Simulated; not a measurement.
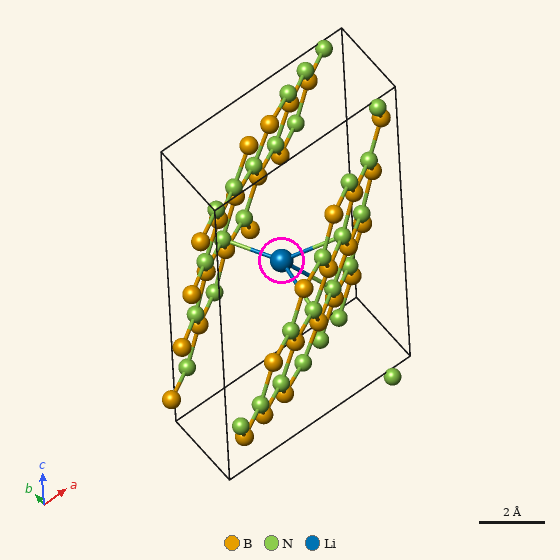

Ball-and-stick drawing of the structure, looking slightly off an axis. Lines trace the edges of the supercell. The host is BN, in a cell of 48 sites, and the cell carries a charge of +1. A ring marks the defect's site.

Q: Identify the point defect.

A: An interstitial lithium atom. It is bonded to four N at about 2.0 to 2.2 Å.

The atoms were relaxed in the host's cell with the program, DFT PBE+D3(BJ), scalar-relativistic, plane waves, PAW.

Cost: a run of the PBE+D3(BJ) relaxation behind this took 56 s of wall time on 4 threads of Arm Neoverse V1. Shared machine; development build.
